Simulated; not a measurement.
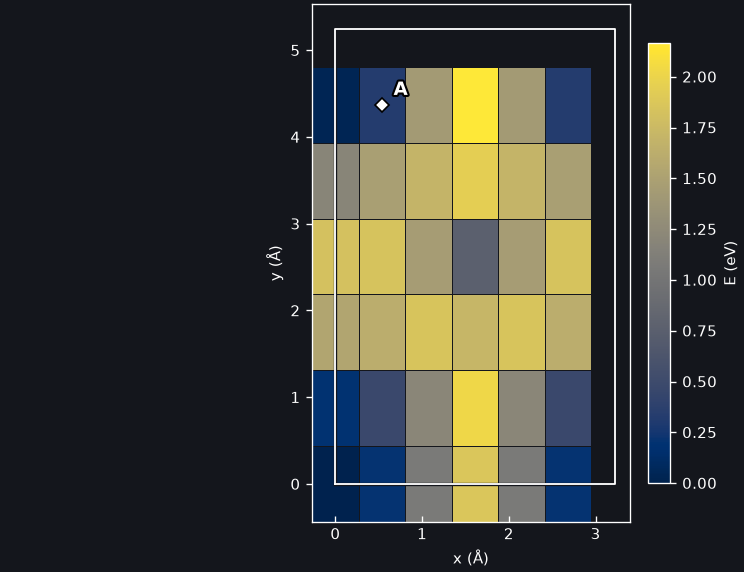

C on a GaN(100) slab cut from the P6_3mc phase, its upper half relaxed before the scan (16 atoms of substrate and one adsorbate in a 2 × 1 cell). C is moved over the surface cell; relaxed at each place: the height of the adsorbate's atoms; substrate rigid; the origin of the map has the adsorbate above N15. Places are given modulo a cell vector. The map is drawn in real space over the plane of the surface. Grid: 6 × 6 points; 24 points were computed and 12 follow by symmetry. Places are given in fractions of the 1 × 1 surface cell. All energies are given in eV relative to the lowest grid point. Energies and slopes of some neighbouring points disagree (a jump in structure or state, or too coarse a mesh). The magnetic moment jumps between some neighbouring points. The calculation used an electronic-structure code, DFT PBE, scalar-relativistic, plane waves, PAW. Settings: cutoff 420 eV, k-mesh 4×5×1, gaussian smearing 0.05 eV, spin-polarised.

The picture shows one coloured cell a grid point, the outline of one cell of the plane, the point A.

Question: Is A at rest? If not, where is it pushed?

Answer: A, at (1/6, 5/6) of the cell vectors, is not a stationary point. The computed force is 1.6 eV/Å in the plane, pointing up and left in the picture (components −1.4 and 0.7 eV/Å).

PAW datasets: the set soft_1.

Run time: the run behind this (17 atoms in its input) took 64 min of wall time on 4 threads of Arm Neoverse V2. Launch command: `dft run input.yaml --threads 4 --pin off --max-ram 12288MiB --backend cpu --events-out ev --progress --plain --runs-dir out`. The host was shared, and the program was a development build.
